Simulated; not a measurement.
Ni$_{3}$Ge

Input

```
crystal:
  lattice:
    - [3.5303341067, 0.0, 0.0]
    - [0.0, 3.5303341067, 0.0]
    - [0.0, 0.0, 3.5303341067]
  atoms:
    - { symbol: Ni, position: [0.5, 0.0, 0.5], spin: 0.05 }
    - { symbol: Ni, position: [0.0, 0.5, 0.5], spin: 0.05 }
    - { symbol: Ni, position: [0.5, 0.5, 0.0], spin: 0.05 }
    - { symbol: Ge, position: [0.0, 0.0, 0.0] }
magnetization:
  spin_polarized: true
  magnetic_field: 3000
kpoints:
  mp_grid: { grid: [8, 8, 8] }
scf:
  occupations: { method: fermi_dirac, width: 0.05 }
  convergence: { dr2_threshold: 1.0e-10 }
  lower_state_search: "off"
hamiltonian:
  xc: lda
  pseudopotentials: { kind: paw }
output:
  forces: true
  stress: true
  eigenvalues: true
  write_density: true
  write_potential: true
  elf: true
  volumetric_format: npy
```

Command:

```sh
dft run input.yaml --threads 2 --pin off --max-ram 6144MiB --backend cpu --events-out ev --progress --plain --runs-dir out
```

Below, planes, directions and counts refer to the conventional cell (a = 3.53 Å, b = 3.53 Å, c = 3.53 Å, α = 90.00°, β = 90.00°, γ = 90.00°).

Space group Pm-3m; a cell that goes back to a database of computed crystals (as listed there, or changed since), not necessarily the ambient phase; computed pressure about −8 GPa in this cell; spin-polarised.

Computed with DFT, LDA, PAW with the program's default frozen-core files, scalar-relativistic.

What can the converged valence pseudo-density and electron localisation function tell about the bonding?

Ni–Ni (2.50 Å): the density is about 0.33 e/Å³ at the midpoint; the ELF is about 0.25 at the midpoint (no localised pair shows between them).
Ni–Ge (2.50 Å): the density is about 0.36 e/Å³ at the midpoint; the ELF is about 0.35 at the midpoint.

Does the calculation make it a metal, or give it a gap?

It is gapless in this calculation (a metal or semimetal).

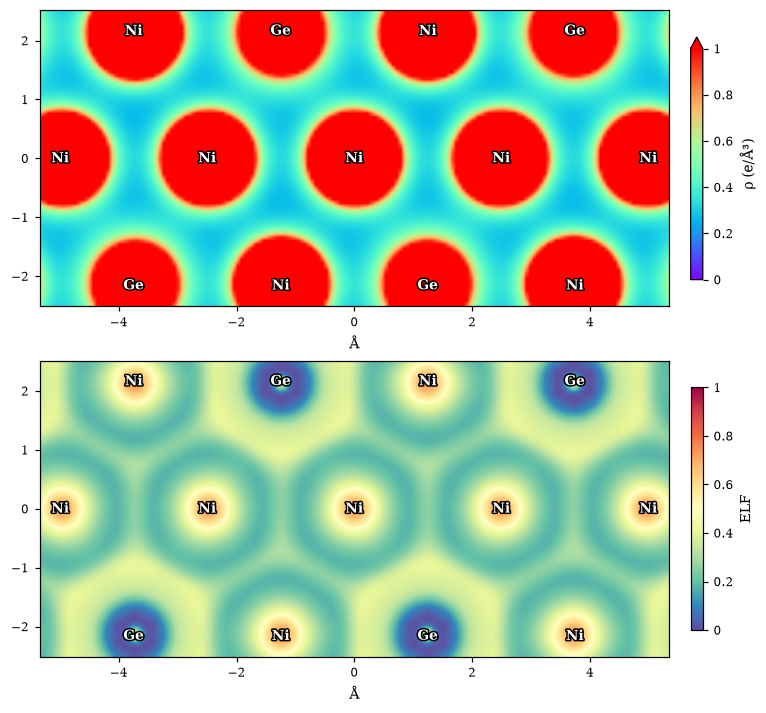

Computed valence pseudo-density and electron localisation function on the (111) plane of the conventional cell, in this order. 

Core electrons are frozen (PAW), and the valence fields are smoothed inside the atomic spheres.

Time and hardware: the run behind this (4 atoms in its input) took 6.7 s (wall time) on 2 threads of Arm Neoverse V1, with a peak memory of 0.38 GiB. The host was shared, so the time is rough. The program was a development build.
